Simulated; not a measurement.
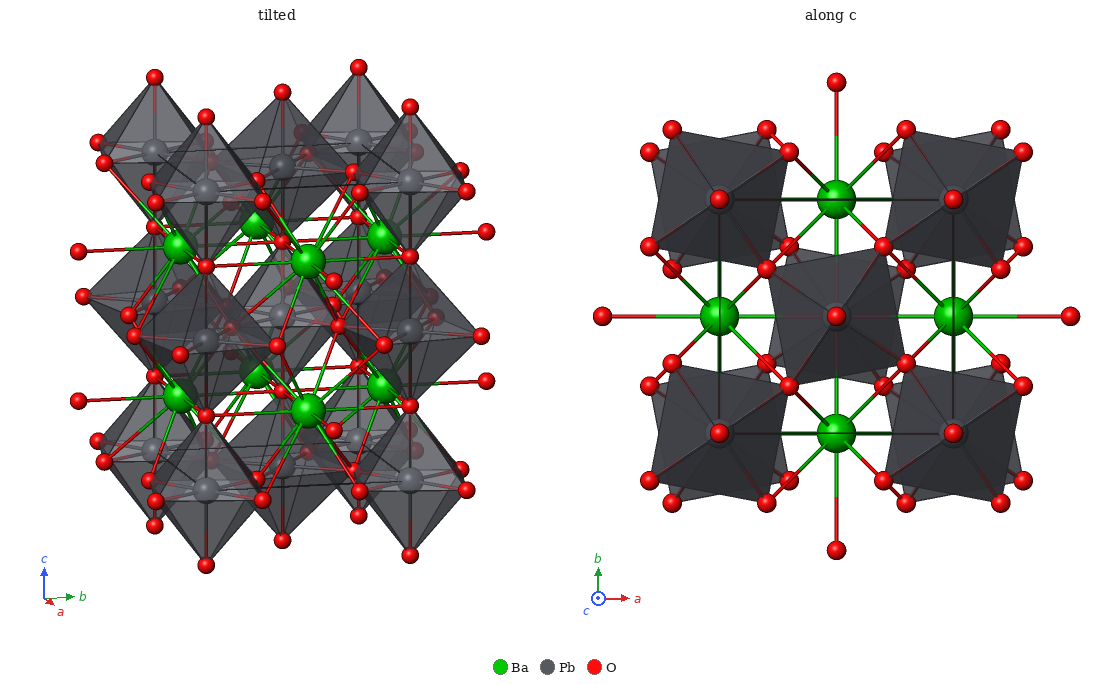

Drawn in the polyhedral manner and seen slightly off an axis and along the c axis. The parallelepiped is the conventional unit cell. Some neighbours outside the box are added.

BaPbO₃, space group I4/mcm (No. 140), a = 6.016 Å, b = 6.016 Å, c = 8.708 Å, α = 90.00°, β = 90.00°, γ = 90.00°. The cell started as a structure listed in the Materials Project. Earlier steps of the study, as a rule a relaxation of our own, may have changed the cell and positions, so they can lie some per cent off the listed ones. It went into a calculation with the program.

This one geometry was computed with an electronic-structure code (DFT, plane waves, PAW) at four levels of theory: PBE, HSE06, PBE with spin-orbit coupling and r2SCAN. It was relaxed beforehand with r2SCAN.

> Which level gives the highest pressure at this volume, and what does that say about its equilibrium volume?

Highest: PBE (4.2 GPa) and PBE with spin-orbit coupling (4.0 GPa), which points to the largest equilibrium volume. Lowest, with the smallest volume: HSE06 (-1.9 GPa). Levels within 0.5 GPa of each other can't be told apart.

> How does the band gap change with the level of theory?

PBE with spin-orbit coupling: a gap of 0.05 eV, direct; PBE: a gap of 0.07 eV, direct; r2SCAN: a gap of 0.13 eV, direct; HSE06: a gap of 0.34 eV, direct.

> Collect the results in a table.

| level | cutoff (eV) | k-mesh of the run's cell | gap (eV) | pressure (GPa) |
| --- | --- | --- | --- | --- |
| PBE | 420 | 6×6×6 | 0.07 | 4.2 |
| HSE06 | 420 | 4×4×4 | 0.34 | -1.9 |
| PBE with spin-orbit coupling | 420 | 6×6×6 | 0.05 | 4.0 |
| r2SCAN | 500 | 6×6×6 | 0.13 | 0.0 |

Gaps are taken on the k-mesh or band path of each run.

Timing: 4 timed runs behind this (inputs of 10 atoms) took 10 s to 3.1 min of wall time each, on 4 threads of Arm Neoverse V1. Of these: PBE band structure, 10 s; r2SCAN single point, 13 s; HSE06 single point, 3.1 min. Launch command: `dft run input.yaml --threads 4 --pin off --max-ram 6451MiB --backend cpu --events-out ev --progress --plain --runs-dir out`. The times give a sense of scale, and aren't a controlled comparison. The hosts were shared with other jobs. The program was a development build.
